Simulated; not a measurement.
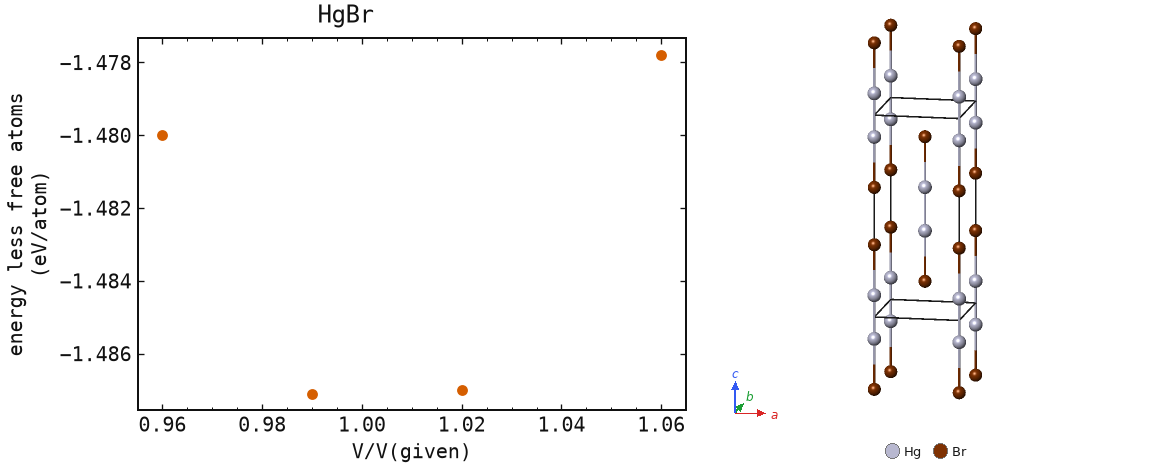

The plot gives the computed energy less free atoms against V/V(given) for HgBr, space group I4/mmm (No. 139). The conventional cell is drawn beside the plot.

The given structure:
```yaml
crystal:
  lattice:
    - [-2.33000, 2.33000, 5.56000]
    - [2.33000, -2.33000, 5.56000]
    - [2.33000, 2.33000, -5.56000]
  atoms:
    - { symbol: Hg, position: [0.10800, 0.10800, 0.00000] }
    - { symbol: Hg, position: [0.89200, 0.89200, 0.00000] }
    - { symbol: Br, position: [0.35800, 0.35800, 0.00000] }
    - { symbol: Br, position: [0.64200, 0.64200, 0.00000] }
```

Calculation: periodic Kohn-Sham DFT of a crystal at fixed atoms, scaled to the stated factor times the given cell; pressure positive in compression, energy less spherical unpolarised free atoms. Level: PBEsol, no spin-orbit coupling.

```tsv
setting	value
method	all-electron LAPW
relativity	scalar
k mesh	7×7×7
occupations	Fermi–Dirac
smearing width	0.02 eV
basis error target	1 (meV/atom)
nucleus	Gaussian
```

V(given) is 30.18 Å³/atom.

From this curve and the settings, what does the calculation give for the pressure at the same points?

The pressure falls from 1.965 GPa at V/V(given) 0.96 to −1.799 GPa at 1.06, and changes sign near 1.01.

```csv
V/V(given),pressure (GPa)
0.96,1.965
0.99,0.576
1.02,-0.574
1.06,-1.799
```

Limits of the calculation: no spin-orbit coupling on heavy atoms; shape and atomic fractions are frozen while scaling, which makes layered, chain and framework solids too stiff.

Cost: 4 timed runs behind this (inputs of 4 atoms) took 3.9 to 4.5 min of wall time each, on one thread of Arm Neoverse V1. Launch command: `dft run input.yaml --threads 1 --pin off --max-ram 4096MiB --backend cpu --events-out ev --progress --plain --runs-dir out`. The hosts were shared, and the program was a development build.
